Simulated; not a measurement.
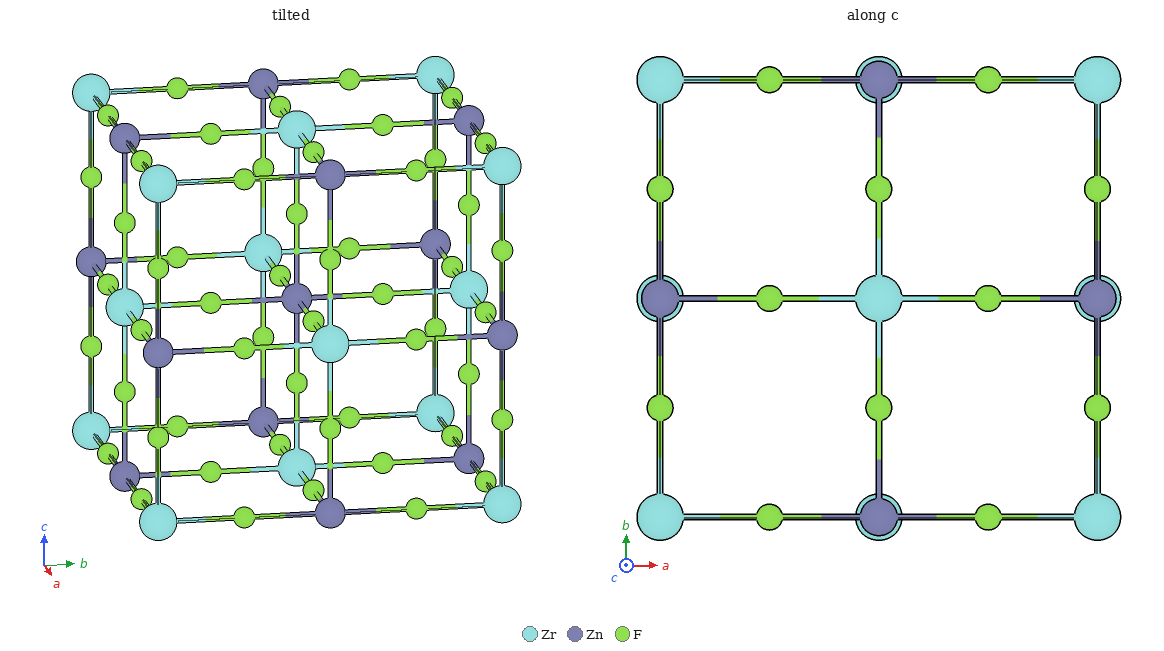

A ball-and-stick picture of a crystal structure, seen slightly off an axis and along the c axis. The frame is the conventional unit cell; atoms at its boundary are shown with their periodic copies.

The cell is given by a = 8.06 Å, b = 8.06 Å, c = 8.06 Å, α = 90.00°, β = 90.00°, γ = 90.00°.

Bonds shown: F–Zn up to 2.33 Å, F–Zr up to 2.54 Å (cut-off distances).

The composition is ZrZnF$_{6}$.

Question: Which Bravais lattice does it have?

Answer: Face-centred cubic.

Question: What lies around F?

Answer: One Zn and one Zr in a linear arrangement (about 2.0 Å to Zn, 2.0 Å to Zr).

Question: What is the topology of the bonding, in broad terms?

Answer: The bonds build a three-dimensional framework.

The structure comes from a structure listed in the Materials Project. Earlier steps of the study may have refined or changed the cell and positions. It was run through an electronic-structure code as a DFT input.

Run time: the PBEsol single point behind this (16 atoms in its input) took 2 s on 4 threads (processor not recorded). Launch command: `dft run input.yaml --threads 4 --pin off --max-ram 5120MiB --backend cpu --events-out ev --progress --plain --runs-dir out`. The program was a development build.
